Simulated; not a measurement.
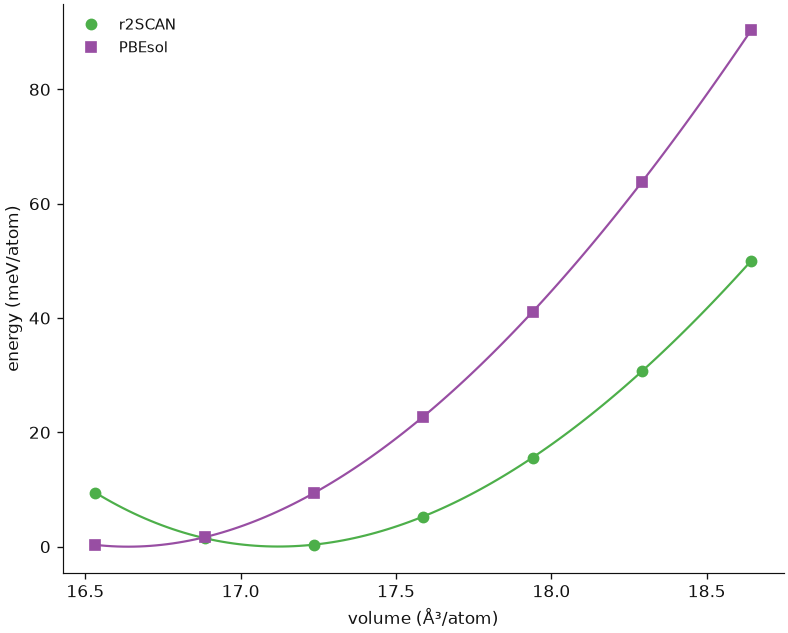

Plotted: energy against volume, with one curve for each functional, for TiAu (space group P-6m2).

Computed with an electronic-structure code: plane-wave DFT, no spin polarisation; energies at scaled volumes of the given cell, shape and fractions fixed, counted from the fit's minimum, third-order Birch-Murnaghan fit. All runs: no spin polarisation.

k mesh 10×10×6; occupations Fermi–Dirac; smearing width 0.05 eV; potentials built-in PAW.

Settings that differ: r2SCAN: density cutoff 2000 eV, wave cutoff 500 eV; PBEsol: density cutoff 1680 eV, wave cutoff 420 eV.

Give the values behind the plot as a table.

r2SCAN:
```csv
volume (Å³/atom),energy (meV/atom)
16.53,9.41
16.88,1.46
17.24,0.34
17.59,5.26
17.94,15.58
18.29,30.68
18.64,50.01
```

PBEsol:
```csv
volume (Å³/atom),energy (meV/atom)
16.53,0.32
16.88,1.66
17.24,9.38
17.59,22.74
17.94,41.07
18.29,63.77
18.64,90.33
```

Limits of the calculation: spin-orbit coupling left out, heavy elements; shape and atomic fractions are frozen while scaling, which makes layered, chain and framework solids too stiff.

Cost: 16 timed runs behind this (inputs of 2 atoms) needed 3.2 to 55 s of wall time each (median 7.1 s), on 2 threads of Intel Xeon at 2.5 GHz (Skylake/Cascade Lake). Among them: PBEsol single point (7 runs), 3.2 to 4.3 s each; r2SCAN equation of state, 55 s. This isn't a like-for-like benchmark. The hosts were shared, and the program was a development build.
